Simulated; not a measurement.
## Run report: Ga14BiAs16, geometry relaxation (part 1 of 4)

The run: geometry relaxation of Ga14BiAs16 (defect cell, 31 atoms in the cell). Method and program: DFT PBE, scalar-relativistic, plane waves, PAW, spin-polarised.

The structure derives from an entry of the Crystallography Open Database.

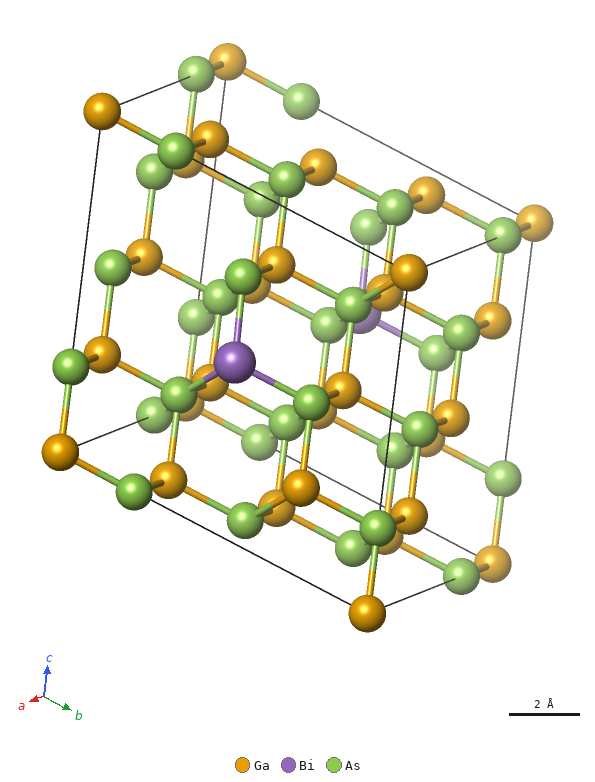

Figure 1. The input geometry (ball-and-stick view of the cell of the calculation, seen slightly off an axis).

**Input file**
```yaml
crystal:
  lattice:
    - [-5.7453846371, 5.7453846371, -5.7453846371]
    - [5.7453846371, -5.7453846371, -5.7453846371]
    - [-5.7453846371, -5.7453846371, 5.7453846371]
  atoms:
    - { symbol: Ga, position: [0.75, 0.25, 1.0] }
    - { symbol: Ga, position: [0.5, 0.25, 0.25] }
    - { symbol: Ga, position: [0.25, 0.0, 0.75] }
    - { symbol: Ga, position: [0.25, 0.25, 0.5] }
    - { symbol: Ga, position: [1.0, 1.0, 1.0] }
    - { symbol: Ga, position: [0.75, 0.0, 0.25] }
    - { symbol: Ga, position: [0.5, 0.75, 0.75] }
    - { symbol: Ga, position: [0.5, 0.0, 0.5] }
    - { symbol: Ga, position: [0.25, 0.75, 1.0] }
    - { symbol: Ga, position: [0.0, 0.75, 0.25] }
    - { symbol: Ga, position: [0.75, 0.5, 0.75] }
    - { symbol: Ga, position: [0.75, 0.75, 0.5] }
    - { symbol: Ga, position: [0.5, 0.5, 1.0] }
    - { symbol: Ga, position: [0.25, 0.5, 0.25] }
    - { symbol: Bi, position: [0.0, 0.5, 0.5] }
    - { symbol: As, position: [0.0057097952, 0.4956388161, 0.7497640956], spin: 0.25 }
    - { symbol: As, position: [0.75, 0.5, 0.0] }
    - { symbol: As, position: [0.5, 0.5, 0.25] }
    - { symbol: As, position: [0.2466937564, 0.2475831174, 0.7488762024], spin: 0.25 }
    - { symbol: As, position: [0.25, 0.5, 0.5] }
    - { symbol: As, position: [-0.0055402206, 0.2385675433, -0.0040465562], spin: 0.25 }
    - { symbol: As, position: [0.75, 0.25, 0.25] }
    - { symbol: As, position: [0.5, 0.0, 0.75] }
    - { symbol: As, position: [0.5, 0.25, 0.5] }
    - { symbol: As, position: [0.25, 0.0, 0.0] }
    - { symbol: As, position: [0.0, 0.0, 0.25] }
    - { symbol: As, position: [0.75, 0.75, 0.75] }
    - { symbol: As, position: [0.7496705246, -3.0601e-06, 0.504047587], spin: 0.25 }
    - { symbol: As, position: [0.5, 0.75, 0.0] }
    - { symbol: As, position: [0.25, 0.75, 0.25] }
    - { symbol: As, position: [0.0, 0.75, 0.5] }
  host:
    lattice:
      - [0.0, 2.8726923185, 2.8726923185]
      - [2.8726923185, 0.0, 2.8726923185]
      - [2.8726923185, 2.8726923185, 0.0]
    atoms:
      - { symbol: Ga, position: [0.0, 0.0, 0.0] }
      - { symbol: As, position: [0.25, 0.25, 0.25] }
basis:
  ecutwfc: 420
  xc_grid: 2
kpoints:
  mp_grid: { grid: [2, 2, 2], shift: [0.5, 0.5, 0.5] }
hamiltonian:
  xc: pbe
scf:
  occupations: { method: gaussian, width: 0.02 }
output:
  forces: true
  stress: false
  eigenvalues: true
  populations: true
  charged_corrections: { defect_position: [0.0, 0.25, 0.75] }
  write_density: true
  write_potential: true
  elf: true
  volumetric_format: npy
magnetization:
  spin_polarized: true
relax:
  adjacent_minimum: "off"
  f_tol: 0.025
  max_steps: 60
```

Command:
```bash
dft run input.yaml --threads 8 --pin off --max-ram 22528MiB --backend cpu --events-out ev --progress --plain --runs-dir out
```

**What the program printed**
```
Engine: dft, aarch64-unknown-linux-gnu
Pseudopotentials: kind: paw
Pseudopotential: Ga, paw, valence charge 13, recommended cutoff 420 eV (normal), Ga.paw
Pseudopotential: Bi, paw, valence charge 15, recommended cutoff 420 eV (normal), Bi.paw
Pseudopotential: As, paw, valence charge 15, recommended cutoff 420 eV (normal), As.paw
Functional definition: PBE
  parameter kappa = 0.804
  parameter beta = 0.06672455060314922
  exchange = pbe_x(kappa = kappa, mu = beta*pi^2/3)
  correlation = pbe_c(beta = beta)
Crystal: 31 atoms, lattice volume = 758.608 Å³
Basis set: ecut = 420 eV, 14771 PW (Γ), exchange–correlation on 144×144×144 points (8 copies of the dense FFT grid, shifted against one another)
Bands: 263, of which v1, the nominal top of the filled ones, is band 219 counted from 1 (218 counted from 0)
Symmetry: 1 space group operations
Space group: P1 (ITA 1), of the structure as read, at distance tolerance 9.1e-5 Å
Magnetic group: BNS 1.1 (UNI 1), of the structure as read, at distance tolerance 9.1e-5 Å
k-points: 4 of 8 (time reversal used)
Non-local potential: Ga, projectors of the file, l = 0: 2, l = 1: 2, l = 2: 3, l = 3: 1
Non-local potential: Bi, projectors of the file, l = 0: 2, l = 1: 2, l = 2: 2, l = 3: 2
Non-local potential: As, projectors of the file, l = 0: 2, l = 1: 2, l = 2: 3, l = 3: 1
PAW form: soft (Blöchl's): semilocal exchange-correlation on the pseudo side does not see the compensation charge
PAW one-centre angular grid: Ga, 590 points (default); XC on 64 Gauss nodes
PAW one-centre angular grid: Bi, 590 points (default); XC on 64 Gauss nodes
PAW one-centre angular grid: As, 590 points (default); XC on 64 Gauss nodes
Initial density: superposition of atomic densities (chi_scale 0.1, normalization cell)
Starting moments: Σ|m| = 1 μB on 4 of 31 sites
Initial wavefunctions: pseudopotential atomic-orbital guess
Functional: x = pbe(κ = 0.804, μ = 0.2195149727645171), c = pbe(β = 0.06672455060314922)
iter 1 solved again at ethr=2.68e-3 eV; its pass at ethr=3.10e-3 eV (dr2=1.17e1 eV) is discarded
SCF iter   1: F=—  HF=-143064.697333 eV  |F-HF|=—  |Δ(HF+E_count)|=         —  Δρ=1.82e-2 (↑1.81e-2 ↓1.82e-2)  dr2=1.17e1  dr2_m=3.05e-1  M=0.277 μB ∫|m|=0.308 μB  β_m=0.30  ethr=2.68e-3  ⟨swp⟩=1.0  Hψ=9494  notcnv=0
preconditioner: auto → Kerker (q_TF=auto, 2.489 Å⁻¹)  [metal: Δε(μ)=0.011 eV  Ē_g=14.014 eV  σ=0.020 eV  W_gap=0.29  n_scr=200 (ndim 8)  ℏωp=22.4 eV  f_vac=0.014  D(μ)=23.98/eV (n_scr^D=176)]
spin=Collinear: Kerker preconditioning applied to the charge; magnetization (m = ρ↑ − ρ↓) channel mixes plain (no charge-response kernel on spin).
SCF iter   2: F=—  HF=-143063.612351 eV  |F-HF|=—  |Δ(HF+E_count)|=    1.08e0  Δρ=1.41e-2 (↑1.40e-2 ↓1.41e-2)  dr2=7.27e0  dr2_m=1.51e-1  M=0.254 μB ∫|m|=0.283 μB  β_m=0.30  ethr=2.68e-3  ⟨swp⟩=1.5  Hψ=2114  notcnv=0
SCF iter   3: F=—  HF=-143062.293338 eV  |F-HF|=—  |Δ(HF+E_count)|=    1.32e0  Δρ=4.64e-3 (↑4.16e-3 ↓4.64e-3)  dr2=6.54e-1  dr2_m=7.48e-2  M=0.206 μB ∫|m|=0.237 μB  β_m=0.30  ethr=1.66e-3  ⟨swp⟩=3.2  Hψ=3078  notcnv=0
SCF iter   4: F=—  HF=-143062.206605 eV  |F-HF|=—  |Δ(HF+E_count)|=   8.67e-2  Δρ=3.48e-3 (↑3.02e-3 ↓3.48e-3)  dr2=2.73e-1  dr2_m=3.70e-2  M=0.203 μB ∫|m|=0.230 μB  β_m=0.30  ethr=1.50e-4  ⟨swp⟩=2.0  Hψ=3580  notcnv=0  defer=308
SCF iter   5: F=—  HF=-143062.236586 eV  |F-HF|=—  |Δ(HF+E_count)|=   3.00e-2  Δρ=2.22e-3 (↑2.06e-3 ↓2.22e-3)  dr2=8.11e-2  dr2_m=1.83e-2  M=0.208 μB ∫|m|=0.232 μB  β_m=0.30  ethr=6.25e-5  ⟨swp⟩=2.0  Hψ=2216  notcnv=0  defer=308
SCF iter   6: F=—  HF=-143062.239851 eV  |F-HF|=—  |Δ(HF+E_count)|=   3.26e-3  Δρ=1.51e-3 (↑1.51e-3 ↓1.31e-3)  dr2=2.10e-2  dr2_m=9.06e-3  M=0.213 μB ∫|m|=0.234 μB  β_m=0.30  ethr=1.85e-5  ⟨swp⟩=2.5  Hψ=2916  notcnv=0  defer=308
SCF iter   7: F=—  HF=-143062.243337 eV  |F-HF|=—  |Δ(HF+E_count)|=   3.49e-3  Δρ=9.22e-4 (↑9.22e-4 ↓7.67e-4)  dr2=3.68e-3  dr2_m=4.48e-3  M=0.214 μB ∫|m|=0.233 μB  β_m=0.30  ethr=4.80e-6  ⟨swp⟩=2.0  Hψ=3586  notcnv=0  defer=308
Mixer restart at iter 7: flushing history
spin-set hold released at iteration 7 (site moments contracting): the magnetisation degrees of freedom join the quasi-Newton model from the next iteration; the mixer history was flushed
SCF iter   8: F=—  HF=-143062.242349 eV  |F-HF|=—  |Δ(HF+E_count)|=   9.88e-4  Δρ=6.38e-4 (↑6.38e-4 ↓5.58e-4)  dr2=2.93e-3  dr2_m=2.22e-3  M=0.218 μB ∫|m|=0.236 μB  β_m=0.56  ethr=8.42e-7  ⟨swp⟩=2.0  Hψ=2988  notcnv=0  defer=308
SCF iter   9: F=—  HF=-143062.242882 eV  |F-HF|=—  |Δ(HF+E_count)|=   5.33e-4  Δρ=1.33e-4 (↑1.33e-4 ↓1.23e-4)  dr2=1.24e-3  dr2_m=6.37e-5  M=0.237 μB ∫|m|=0.252 μB  β_m=0.60  ethr=6.69e-7  ⟨swp⟩=2.0  Hψ=3125  notcnv=0  defer=308
SCF iter  10: F=—  HF=-143062.242993 eV  |F-HF|=—  |Δ(HF+E_count)|=   1.11e-4  Δρ=9.53e-5 (↑9.20e-5 ↓9.53e-5)  dr2=7.18e-4  dr2_m=3.50e-5  M=0.261 μB ∫|m|=0.277 μB  β_m=0.80  ethr=2.83e-7  ⟨swp⟩=2.5  Hψ=2528  notcnv=0  defer=308
SCF iter  11: F=—  HF=-143062.243318 eV  |F-HF|=—  |Δ(HF+E_count)|=   3.25e-4  Δρ=1.57e-4 (↑1.50e-4 ↓1.57e-4)  dr2=3.00e-4  dr2_m=1.44e-4  M=0.341 μB ∫|m|=0.357 μB  β_m=0.84  ethr=1.64e-7  ⟨swp⟩=2.0  Hψ=2918  notcnv=0  defer=308
SCF iter  12: F=—  HF=-143062.244568 eV  |F-HF|=—  |Δ(HF+E_count)|=   1.25e-3  Δρ=3.59e-4 (↑3.43e-4 ↓3.59e-4)  dr2=8.04e-5  dr2_m=8.49e-4  M=0.538 μB ∫|m|=0.556 μB  β_m=0.37  ethr=6.87e-8  ⟨swp⟩=2.5  Hψ=3215  notcnv=0  defer=308
SCF iter  13: F=-143062.249902 eV  HF=-143062.248139 eV  |F-HF|=1.76e-3  |Δ(HF+E_count)|=   3.57e-3  Δρ=6.04e-4 (↑5.86e-4 ↓6.04e-4)  dr2=2.62e-3  dr2_m=2.30e-3  M=0.799 μB ∫|m|=0.819 μB  β_m=0.96  ethr=1.84e-8  ⟨swp⟩=3.0  Hψ=3814  notcnv=0  defer=308  recentre
SCF iter  14: F=-143062.249827 eV  HF=-143062.247003 eV  |F-HF|=2.82e-3  |Δ(HF+E_count)|=   1.14e-3  Δρ=5.35e-4 (↑5.11e-4 ↓5.35e-4)  dr2=4.95e-4  dr2_m=1.87e-3  M=0.733 μB ∫|m|=0.753 μB  β_m=0.20  ethr=1.84e-8  ⟨swp⟩=2.2  Hψ=3006  notcnv=0  defer=308
SCF iter  15: F=-143062.252128 eV  HF=-143062.250840 eV  |F-HF|=1.29e-3  |Δ(HF+E_count)|=   3.84e-3  Δρ=6.75e-4 (↑6.75e-4 ↓6.63e-4)  dr2=4.26e-3  dr2_m=2.85e-3  M=0.922 μB ∫|m|=0.946 μB  β_m=0.99  ethr=1.84e-8  ⟨swp⟩=3.0  Hψ=3631  notcnv=0  defer=308
SCF iter  16: F=-143062.256830 eV  HF=-143062.251472 eV  |F-HF|=5.36e-3  |Δ(HF+E_count)|=   6.31e-4  Δρ=7.29e-4 (↑7.29e-4 ↓7.25e-4)  dr2=8.79e-4  dr2_m=3.60e-3  M=0.973 μB ∫|m|=0.996 μB  β_m=0.36  ethr=1.84e-8  ⟨swp⟩=3.0  Hψ=3952  notcnv=0  defer=308
SCF iter  17: F=-143062.259313 eV  HF=-143062.258918 eV  |F-HF|=3.95e-4  |Δ(HF+E_count)|=   7.45e-3  Δρ=3.24e-4 (↑3.15e-4 ↓3.24e-4)  dr2=8.45e-4  dr2_m=6.54e-4  M=1.000 μB ∫|m|=1.043 μB  β_m=0.79  ethr=1.84e-8  ⟨swp⟩=3.1  Hψ=4024  notcnv=0  defer=308
SCF iter  18: F=-143062.257997 eV  HF=-143062.257156 eV  |F-HF|=8.41e-4  |Δ(HF+E_count)|=   1.76e-3  Δρ=4.69e-4 (↑4.69e-4 ↓4.33e-4)  dr2=1.67e-3  dr2_m=1.31e-3  M=1.000 μB ∫|m|=1.038 μB  β_m=0.79  ethr=1.84e-8  ⟨swp⟩=3.0  Hψ=4105  notcnv=0  defer=308  recentre
SCF iter  19: F=-143062.258485 eV  HF=-143062.259931 eV  |F-HF|=1.45e-3  |Δ(HF+E_count)|=   2.77e-3  Δρ=2.46e-4 (↑2.23e-4 ↓2.46e-4)  dr2=2.20e-3  dr2_m=2.62e-4  M=1.000 μB ∫|m|=1.075 μB  β_m=0.79  ethr=1.84e-8  ⟨swp⟩=3.5  Hψ=4998  notcnv=0  defer=308  recentre
SCF iter  20: F=-143062.260107 eV  HF=-143062.260289 eV  |F-HF|=1.82e-4  |Δ(HF+E_count)|=   3.58e-4  Δρ=8.47e-5 (↑2.40e-5 ↓8.47e-5)  dr2=2.35e-4  dr2_m=1.66e-5  M=1.000 μB ∫|m|=1.061 μB  β_m=0.90  ethr=1.84e-8  ⟨swp⟩=3.0  Hψ=4304  notcnv=0  defer=308
SCF iter  21: F=-143062.260202 eV  HF=-143062.260281 eV  |F-HF|=7.95e-5  |Δ(HF+E_count)|=   8.42e-6  Δρ=6.28e-5 (↑1.73e-5 ↓6.28e-5)  dr2=1.13e-4  dr2_m=9.57e-6  M=1.000 μB ∫|m|=1.062 μB  β_m=0.95  ethr=1.84e-8  ⟨swp⟩=2.0  Hψ=3546  notcnv=0  defer=308
SCF iter  22: F=-143062.260267 eV  HF=-143062.260281 eV  |F-HF|=1.42e-5  |Δ(HF+E_count)|=   9.06e-8  Δρ=2.26e-5 (↑1.40e-5 ↓2.26e-5)  dr2=1.33e-5  dr2_m=1.41e-6  M=1.000 μB ∫|m|=1.062 μB  β_m=0.94  ethr=3.58e-9  ⟨swp⟩=13.2  Hψ=18780  notcnv=0
SCF iter  23: F=-143062.260273 eV  HF=-143062.260281 eV  |F-HF|=7.89e-6  |Δ(HF+E_count)|=   3.14e-7  Δρ=1.12e-5 (↑8.42e-6 ↓1.12e-5)  dr2=5.67e-6  dr2_m=2.19e-7  M=1.000 μB ∫|m|=1.062 μB  β_m=0.81  ethr=3.05e-9  ⟨swp⟩=10.4  Hψ=19133  notcnv=0
SCF iter  24: F=-143062.260277 eV  HF=-143062.260280 eV  |F-HF|=2.39e-6  |Δ(HF+E_count)|=   1.52e-6  Δρ=7.68e-6 (↑2.89e-6 ↓7.68e-6)  dr2=3.15e-6  dr2_m=1.24e-7  M=1.000 μB ∫|m|=1.063 μB  β_m=0.90  ethr=1.30e-9  ⟨swp⟩=9.0  Hψ=17582  notcnv=0
SCF iter  25: F=-143062.260279 eV  HF=-143062.260280 eV  |F-HF|=2.43e-7  |Δ(HF+E_count)|=   1.25e-7  Δρ=1.94e-6 (↑1.48e-6 ↓1.94e-6)  dr2=3.51e-7  dr2_m=6.75e-9  M=1.000 μB ∫|m|=1.062 μB  ethr=7.22e-10  ⟨swp⟩=9.2  Hψ=14866  notcnv=0
at 3 of the mixer's solves, the last at iteration 16, it left a direction of its history that read negative out of its fit and stepped the other way along it
SCF 1 converged in 25 iterations: F = -143062.260279 eV  dr2 = 3.51e-7
  greatest PAW one-centre occupation: 0.999 electrons in one spin orbital (limit 2), on the As atom at site 15 (counted from 0), in its partial waves of l = 2
relax step   1: F+E_penalty+E_count = -143062.26027932 eV  Δ(F+E_penalty+E_count) = +0.000e0 eV  max|allowed force component| = 2.140e0 eV/Å  Δτ_max = 0.0000 Å  (25 SCF iters, dr2 threshold 1.56e-5 eV, accepted)
Initial density: handed on by an earlier stage of this run
Starting moments: Σ|m| = 1 μB on 4 of 31 sites; this step starts from the density that it was given
Initial wavefunctions: those handed on with the density
iter 1 solved again at ethr=3.48e-5 eV; its pass at ethr=3.10e-3 eV (dr2=1.52e-1 eV) is discarded
SCF iter   1: F=—  HF=-143063.676750 eV  |F-HF|=—  |Δ(HF+E_count)|=         —  Δρ=3.08e-3 (↑2.84e-3 ↓3.08e-3)  dr2=1.50e-1  dr2_m=2.18e-2  M=1.000 μB ∫|m|=1.068 μB  β_m=0.30  ethr=3.48e-5  ⟨swp⟩=2.0  Hψ=6595  notcnv=0  defer=306
preconditioner: auto → Kerker (q_TF=auto, 2.489 Å⁻¹)  [metal: Δε(μ)=0.009 eV  Ē_g=13.898 eV  σ=0.020 eV  W_gap=0.24  n_scr=200 (ndim 8)  ℏωp=22.0 eV  f_vac=0.086  D(μ)=13.46/eV (n_scr^D=78)]
spin=Collinear: Kerker preconditioning applied to the charge; magnetization (m = ρ↑ − ρ↓) channel mixes plain (no charge-response kernel on spin).
SCF iter   2: F=—  HF=-143063.676509 eV  |F-HF|=—  |Δ(HF+E_count)|=   2.41e-4  Δρ=2.26e-3 (↑2.10e-3 ↓2.26e-3)  dr2=9.25e-2  dr2_m=1.10e-2  M=1.000 μB ∫|m|=1.065 μB  β_m=0.65  ethr=3.44e-5  ⟨swp⟩=2.0  Hψ=1829  notcnv=0  defer=306
SCF iter   3: F=—  HF=-143063.673110 eV  |F-HF|=—  |Δ(HF+E_count)|=   3.40e-3  Δρ=2.83e-4 (↑2.70e-4 ↓2.83e-4)  dr2=4.96e-3  dr2_m=6.43e-5  M=1.000 μB ∫|m|=1.059 μB  β_m=0.67  ethr=2.12e-5  ⟨swp⟩=2.9  Hψ=3310  notcnv=0  defer=306
SCF iter   4: F=—  HF=-143063.672617 eV  |F-HF|=—  |Δ(HF+E_count)|=   4.93e-4  Δρ=1.72e-4 (↑1.60e-4 ↓1.72e-4)  dr2=1.91e-3  dr2_m=3.58e-5  M=1.000 μB ∫|m|=1.059 μB  β_m=0.76  ethr=1.13e-6  ⟨swp⟩=2.0  Hψ=3737  notcnv=0  defer=306
SCF iter   5: F=—  HF=-143063.672568 eV  |F-HF|=—  |Δ(HF+E_count)|=   4.88e-5  Δρ=6.23e-5 (↑6.21e-5 ↓6.23e-5)  dr2=4.05e-4  dr2_m=7.33e-7  M=1.000 μB ∫|m|=1.059 μB  β_m=0.83  ethr=4.37e-7  ⟨swp⟩=2.0  Hψ=2901  notcnv=0  defer=306
SCF iter   6: F=—  HF=-143063.672597 eV  |F-HF|=—  |Δ(HF+E_count)|=   2.88e-5  Δρ=4.42e-5 (↑4.41e-5 ↓4.42e-5)  dr2=1.43e-4  dr2_m=1.32e-7  M=1.000 μB ∫|m|=1.059 μB  β_m=0.74  ethr=9.27e-8  ⟨swp⟩=2.0  Hψ=3462  notcnv=0  defer=306
SCF iter   7: F=-143063.672565 eV  HF=-143063.672575 eV  |F-HF|=1.05e-5  |Δ(HF+E_count)|=   2.19e-5  Δρ=1.92e-5 (↑1.89e-5 ↓1.92e-5)  dr2=3.59e-5  dr2_m=2.57e-8  M=1.000 μB ∫|m|=1.059 μB  ethr=2.29e-8  ⟨swp⟩=13.8  Hψ=19260  notcnv=0
SCF 2 converged in 7 iterations: F = -143063.672565 eV  dr2 = 3.59e-5
[... from here on the iterations of each SCF are left out, up to the last one ...]
relax step   2: F+E_penalty+E_count = -143063.67256492 eV  Δ(F+E_penalty+E_count) = -1.412e0 eV  max|allowed force component| = 8.800e-1 eV/Å  Δτ_max = 0.1949 Å  (7 SCF iters, dr2 threshold 1.00e-4 eV, accepted)
[... from here on the SCF iterations and repeated set-up lines of each step are left out, up to the last step ...]
SCF 3 converged in 35 iterations: F = -143064.102344 eV  dr2 = 1.56e-6
relax step   3: F+E_penalty+E_count = -143064.10234419 eV  Δ(F+E_penalty+E_count) = -4.298e-1 eV  max|allowed force component| = 2.297e-1 eV/Å  Δτ_max = 0.1979 Å  (35 SCF iters, dr2 threshold 4.84e-5 eV, accepted)
SCF 4 converged in 8 iterations: F = -143064.161629 eV  dr2 = 8.73e-8
relax step   4: F+E_penalty+E_count = -143064.16162884 eV  Δ(F+E_penalty+E_count) = -5.928e-2 eV  max|allowed force component| = 5.473e-2 eV/Å  Δτ_max = 0.1089 Å  (8 SCF iters, dr2 threshold 3.59e-6 eV, accepted)
SCF 5 converged in 10 iterations: F = -143064.165115 eV  dr2 = 9.31e-11
relax step   5: F+E_penalty+E_count = -143064.16511535 eV  Δ(F+E_penalty+E_count) = -3.487e-3 eV  max|allowed force component| = 2.675e-2 eV/Å  Δτ_max = 0.0128 Å  (10 SCF iters, accepted)
```

The PBE relaxation behind this (31 atoms in its input) took 11 min on 8 threads of Arm Neoverse V2, with a peak memory of 8.9 GiB. The machine was shared with other jobs. The program was a development build.
